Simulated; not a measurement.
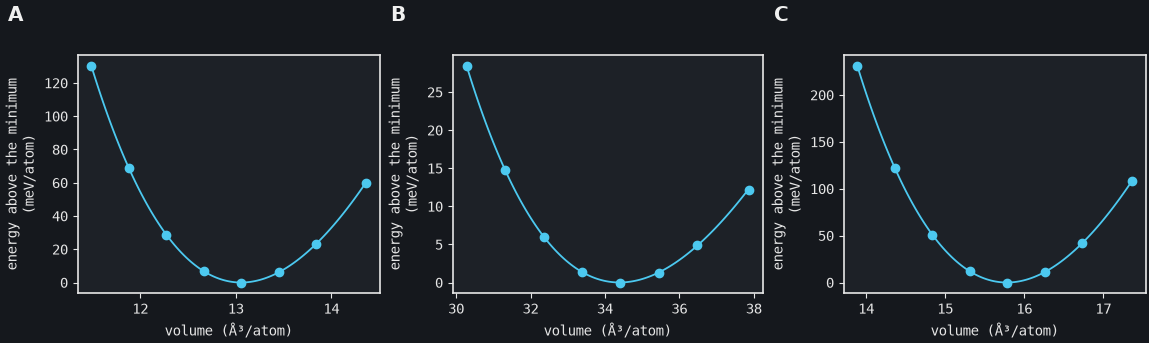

Each panel shows the energy above the minimum against volume for one of these solids: KNbO₃, Pm-3m (No. 221); Mo, Im-3m (No. 229); Rb₂S, P6_3/mmc (No. 194).

Calculation: third-order Birch-Murnaghan fit to density functional energies at scaled volumes of the given relaxed cell, shape and atoms relaxed at each volume (as far as symmetry leaves them free); energies count from the fitted minimum; plane waves with PAW datasets, Γ-centred k mesh. Level: PBE, no spin polarisation.

Question: Match the panels to the solids.

Answer: A is KNbO₃ (energy above the minimum from 0.0 meV/atom to 130.0 meV/atom, V0 13.06 Å³/atom, B0 175 GPa); B is Rb₂S (energy above the minimum from 0.0 meV/atom to 28.4 meV/atom, V0 34.39 Å³/atom, B0 13.9 GPa); C is Mo (energy above the minimum from 0.0 meV/atom to 230.7 meV/atom, V0 15.78 Å³/atom, B0 260 GPa).

Time and hardware: 24 of the runs behind this needed 1.9 to 32 s of wall time each (median 3.8 s), on one thread of Arm Neoverse V1. The hosts were shared, and the program was a development build.
